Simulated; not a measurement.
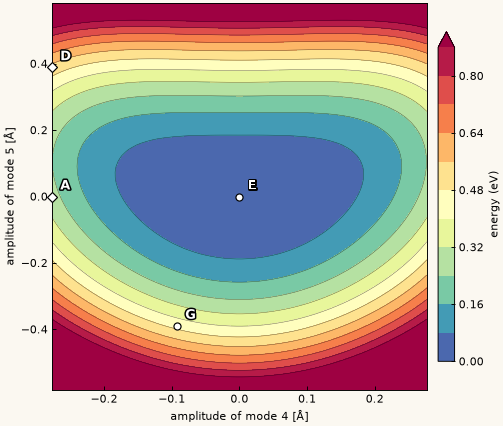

LiNbO₃ (C2/m, No. 12; 10 atoms in the cell). 
- The energy is mapped over two normal modes frozen in (zone-centre modes of the 10-atom cell of this scan).
- Coordinates scanned: (1) amplitude of mode 4 (75 cm⁻¹), largest displacement; (2) amplitude of mode 5 (169 cm⁻¹), largest displacement.
- Nothing is relaxed (the cell and all other modes fixed).
- The grid has 7 × 7 points; 28 points were computed and 21 follow by symmetry.
- Points are written as (first, second).
- Energies: eV per cell, counted from the lowest grid point.
- All numbers below come from DFT PBE, scalar-relativistic, plane waves, PAW. Settings: cutoff 520 eV, k-mesh 6×6×6, gaussian smearing 0.05 eV, no spin polarisation.

The picture shows filled contours, one colour for all values above the top of the scale, lettered points. Between grid points the surface is interpolated.

What kind of point is each of E, G: minimum, saddle, maximum or slope?

E: minimum; G: on a slope. (In these two coordinates alone; a stationary point may lie a little off the grid point.)

Rank the lettered points by energy, lowest first.

E (0.00 eV), A (0.27 eV), G (0.45 eV), D (0.54 eV).

PAW datasets: the set soft_1.

Cost: the run behind this (10 atoms in its input) needed 11 min of wall time on 4 threads of Arm Neoverse N1. Command: `dft run input.yaml --threads 4 --pin off --max-ram 8192MiB --backend cpu --events-out ev --progress --plain --runs-dir out`. The host was shared, so the time is rough. The program was a development build.
